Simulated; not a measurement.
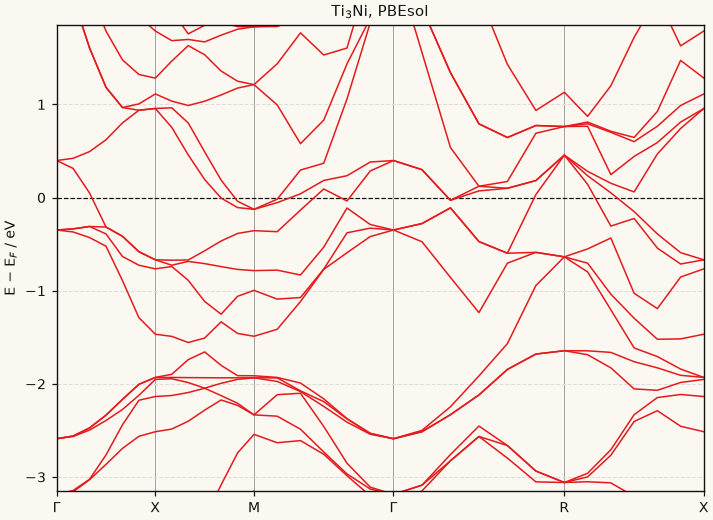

Band structure. Energies are counted from the Fermi level. The path has few k points, so lines between them are rough.

Question: What lattice type does the k path imply?

Answer: A simple cubic lattice: the path Γ–X–M–Γ–R–X runs through the special points of its Brillouin zone.

System: Ti₃Ni, space group Pm-3m, 4 atoms in the cell; cubic a = 3.935 Å.

PBEsol, all-electron LAPW, collinear spin, ferromagnetic start that ends with little or no moment, no spin-orbit coupling, 7×7×7 k mesh, Fermi-Dirac smearing of 0.05 eV.

Question: Metal, semiconductor or insulator?

Answer: A metal: bands cross the Fermi level along this path.

The cell is at −5 GPa in this functional. The cell comes from a database of computed structures, and whether it is the stable form of this composition wasn't checked. Bands are joined in order of energy, so crossings between the computed points show as kinks or gaps.

Timing: the PBEsol band structure behind this (4 atoms in its input) took 14 s of wall time on 4 threads of Arm Neoverse V1, with a peak memory of 0.51 GiB. The host was shared, and the program was a development build.
